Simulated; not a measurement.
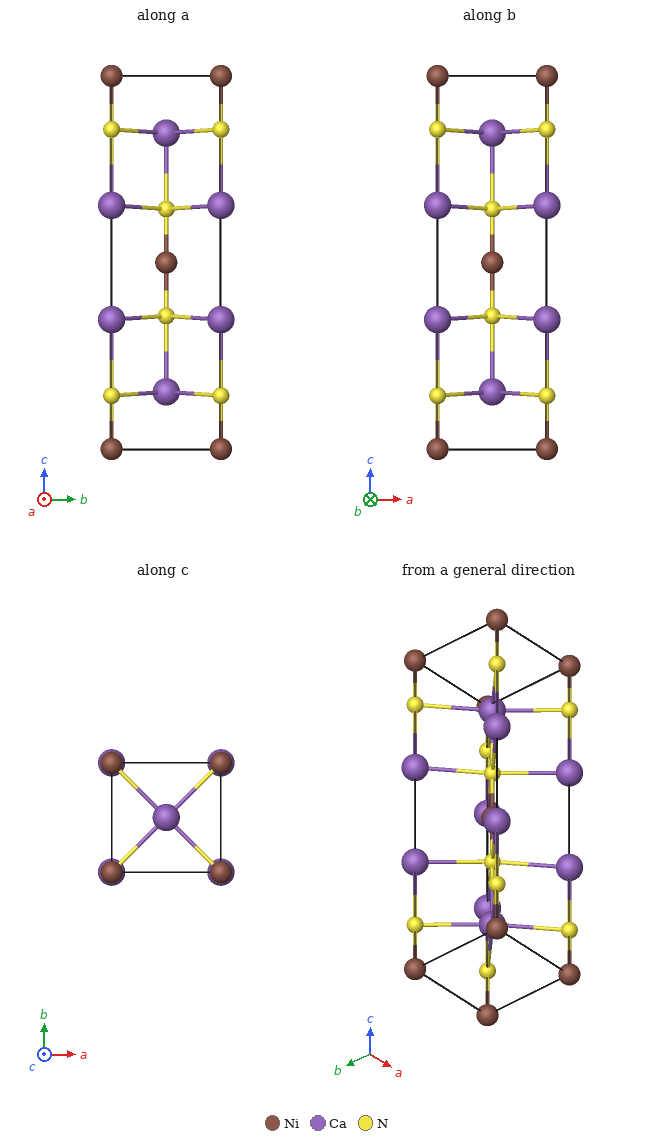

Crystal structure, ball-and-stick style, seen along the a axis, along the b axis, along the c axis and from a general direction. Atoms at the boundary of the conventional unit cell (the box) are drawn once for each face, edge or corner they touch.

The lattice constants are a = 3.53 Å, b = 3.53 Å, c = 12.06 Å, α = 90.00°, β = 90.00°, γ = 90.00°.

**Read off the composition.**

Ca₂NiN₂. The cell holds 4 Ca, 2 Ni, 4 N, counting shared atoms by their share.

**Name the lattice type.**

Body-centred tetragonal.

**How many neighbours does N have, and of what kind?**

Each N has five Ca and one Ni in a distorted octahedral arrangement (about 2.5 Å to Ca, 1.7 Å to Ni).

**To which atoms is each Ni bonded?**

Each Ni has two N in a linear arrangement at about 1.7 Å.

The structure is a measured structure from the Crystallography Open Database, scaled to 96.7 % of the listed volume; no relaxation was done. The program was used for an electronic-structure calculation on it.

At this level of theory the cell isn't at rest (compressed, at 5 GPa and force components up to 1.0 eV/Å), so its distances can differ from those at equilibrium, the more so the softer the solid.

Timing: the run behind this (10 atoms in its input) needed 4.4 min (wall time) on 2 threads (processor not recorded). The program was a development build.
